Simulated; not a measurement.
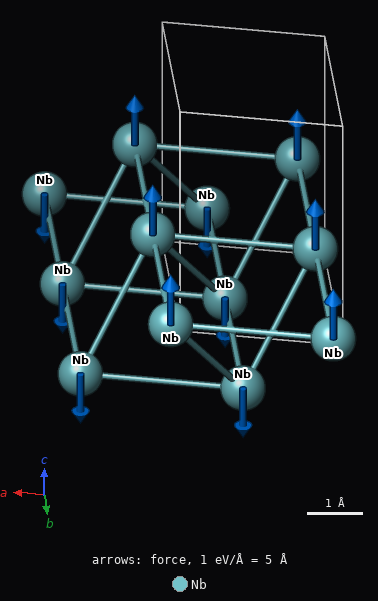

Starting geometry of a crystal of Nb (set up in Cmme) (coarse preliminary run) with the computed forces as blue arrows. A ball-and-stick model of the cell of the calculation, repeated 2 × 3 × 1 with one cell outlined, seen from a free direction.

Case: 2 of 2 H taken out, relaxed.

Theory: DFT PBE, scalar-relativistic, plane waves, PAW.

The input:
```yaml
crystal:
  lattice:
    - [1.8272088733, -2.3965977661, 0.0]
    - [1.8272088733, 2.3965977661, 0.0]
    - [0.0, 0.0, 4.7974487304]
  atoms:
    - { symbol: Nb, position: [0.75, 0.25, 0.2679880957] }
    - { symbol: Nb, position: [0.25, 0.75, 0.7320119043] }
basis:
  ecutwfc: 420
kpoints:
  mp_grid: { grid: [6, 6, 4] }
hamiltonian:
  xc: pbe
scf:
  occupations: { method: gaussian, width: 0.1 }
output:
  forces: true
  stress: true
  eigenvalues: true
relax:
  adjacent_minimum: "off"
  f_tol: 0.0325
  max_steps: 70
  cell: { stress_tol: 0.24 }
```

Run as
```bash
dft run input.yaml --threads 2 --pin off --max-ram 5120MiB --backend cpu --events-out ev --progress --plain --runs-dir out
```

Is this structure relaxed? If not, where do the atoms go?

Answer. It isn't relaxed: the largest force vector, on Nb atoms, is 0.22 eV/Å. The atoms end up moving mostly along the starting forces (cosine between the two patterns 1.00). The largest moves relative to the cell, 0.087 Å, are those of Nb1 and Nb2. Nb1 goes along −c. The volume changes by −14.4 %, with a = b 3.014 → 2.797 Å (−7.2 %), c 4.797 → 4.839 Å (+0.9 %), γ 105.4° → 108.2°. Some distances before and after: Nb1–Nb1 3.654 → 3.280 Å, Nb1–Nb2 3.154 → 2.923 Å, Nb1–Nb1 (another image) 3.014 → 2.797 Å, Nb1–Nb2 (another image) 3.271 → 3.315 Å. The space group (tolerance 0.01 Å) goes from Cmme (No. 67) to Fmmm (No. 69). The energy falls by 0.483 eV per cell of the calculation in 9 accepted moves (13 points after the start). Largest force component: 0.22 eV/Å at the start, 0.00011 eV/Å at the end. Pressure: −17.04 GPa at the start and −0.01 GPa at the end. The line search rejected the trial steps at points 6, 9, 10 of the run, counted from 0. At 1 point the geometry stayed and the basis and grid were re-selected for the new cell (energy shift of 0.7 meV per cell of the calculation at most each time).

Cost: the PBE cell relaxation behind this (2 atoms in its input) took 11 s on 2 threads of Arm Neoverse V2, with a peak memory of 0.31 GiB. The host was shared, so the time is rough. The program was a development build.
